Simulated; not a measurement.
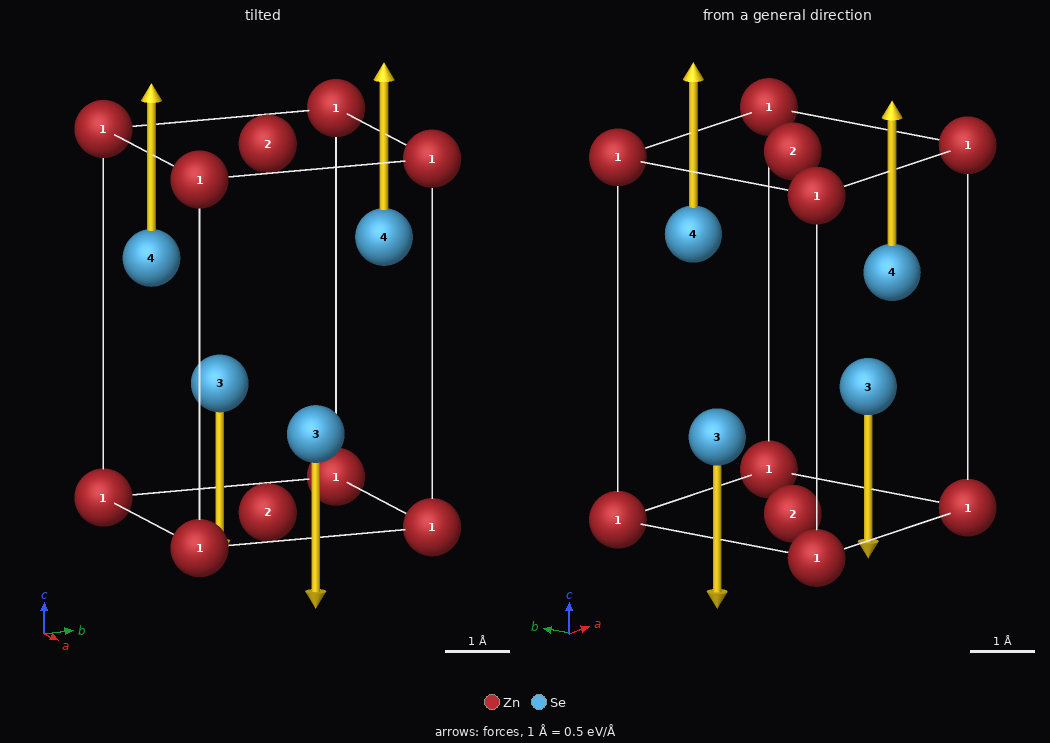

Structure drawing (spheres-only), viewed slightly off an axis and from a general direction. One simulation cell is framed, with atoms on its boundary repeated. The arrows are the computed forces on the atoms.

System: ZnSe. Computational set-up: DFT PBE, scalar-relativistic, plane waves, PAW, a 420 eV plane-wave basis, 8×8×6 k-mesh, Gaussian smearing of 0.02 eV, no spin polarisation.

**Is the structure at rest?**

No. The atoms still feel forces of up to about 1.2 eV/Å, far above a usual threshold of 0.01 to 0.03 eV/Å.

**Which atom carries the strongest force?**

Se3 and Se4, about 1.2 eV/Å.

The structure comes from a structure listed in the Materials Project. The cell was then strained or its atoms displaced on purpose. The program was used for an electronic-structure calculation on it.

The PBE single point behind this (4 atoms in its input) took 24 s (wall time) on one thread (processor not recorded). The command was `dft run input.yaml --threads 1 --pin off --max-ram 1331MiB --backend cpu --events-out ev --progress --plain --runs-dir out`. The program was a development build.
